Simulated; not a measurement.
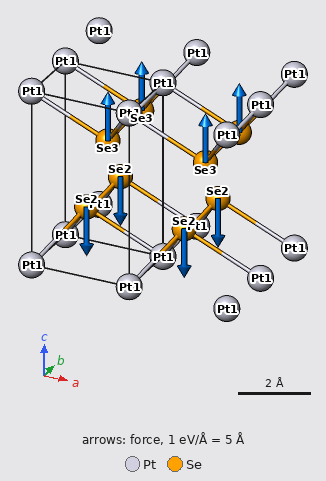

Starting geometry of solid PtSe2 (set up in P-3m1) with the computed forces as blue arrows. A ball-and-stick model of the cell of the calculation, repeated 2 × 2 × 1 with one cell outlined, seen slightly off an axis.

Case: volume × 1.06, shape and atoms relaxed.

Method: DFT PBE+D3(BJ), scalar-relativistic, plane waves, PAW. Set-up: plane-wave cutoff 420 eV; k-point mesh 15 × 15 × 10; occupations gaussian; smearing width 0.1 eV; no spin polarisation; cell relaxed at fixed volume; force threshold 0.01 eV/Å; at most 30 steps.

### Is this structure relaxed? If not, where do the atoms go?

It isn't relaxed: the largest force vector, on Se atoms, is 0.28 eV/Å. The atoms end up moving mostly along the starting forces (cosine between the two patterns 1.00). The largest moves relative to the cell, 0.031 Å, are those of Se2 and Se3. Se2 goes along −c. Pt stays in place. The drawn cell changes at constant volume: a = b 3.817 → 3.784 Å (−0.9 %), c 4.992 → 5.080 Å (+1.8 %). Some distances before and after: Pt1–Se2 2.556 → 2.536 Å. The space group stays P-3m1 (No. 164). After 3 accepted moves (4 points after the start) the energy has fallen by 13.2 meV per cell of the calculation. The largest force component goes from 0.28 to 0.0024 eV/Å. Pressure: −4.61 GPa at the start and −2.34 GPa at the end. The SCF was repeated once at an unchanged geometry on a basis and grid sized afresh for the cell, which shifted the energy by less than 0.05 meV per cell of the calculation at most. The run took 2.3 min on 1 thread of AMD EPYC 7R43 64-Core Processor (Zen 3), on a shared host, peak memory 0.67 GiB.
